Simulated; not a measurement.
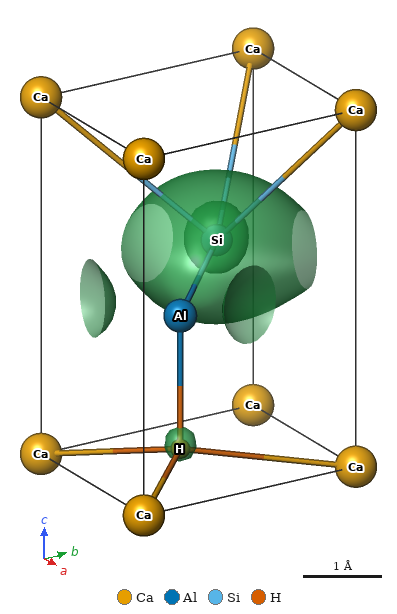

Figure. CaAlSiH. Density of the Kohn–Sham states from −10.0 to −7.2 eV about the valence-band maximum (a separate group of bands), scaled to one electron a cell: green surface at 0.04 1/Å³, in the conventional cell seen slightly off an axis.

Space group P3m1. The cell comes from a database of computed structures, not from a measurement.

Computed with DFT PBE, scalar-relativistic, plane waves, PAW.

The plotted fields are those of the smooth pseudo-waves, so they aren't physical inside the PAW spheres.

```
Ca Al Si H
1.0
     4.14328    0.00000    0.00000
    -2.07164    3.58819    0.00000
     0.00000    0.00000    4.69823
Ca Al Si H
1 1 1 1
Cartesian
  0.0000 0.0000 4.6979
  2.0717 1.1961 2.1476
  0.0000 2.3921 2.6587
  2.0717 1.1961 0.3936
```

What is the character of these states?

Projected on a minimal set of atomic orbitals (Löwdin), they are Si 3s (45 %), Al 3s (20 %) and Al 3p (20 %). In space (atomic cells sized by Bader volumes) the density divides as Si about 75 %, Al about 10 %, H about 10 % and Ca little. The two measures disagree here: the projection uses a minimal set of atomic orbitals, while the spatial cells share out diffuse density by volume. It nearly vanishes midway along the shortest Ca–H contact. The group holds 2 electrons when full, in the cell of the calculation (4 atoms).

Run time: 26 s on 1 thread of Arm Neoverse N1 (shared host), peak memory 0.41 GiB.
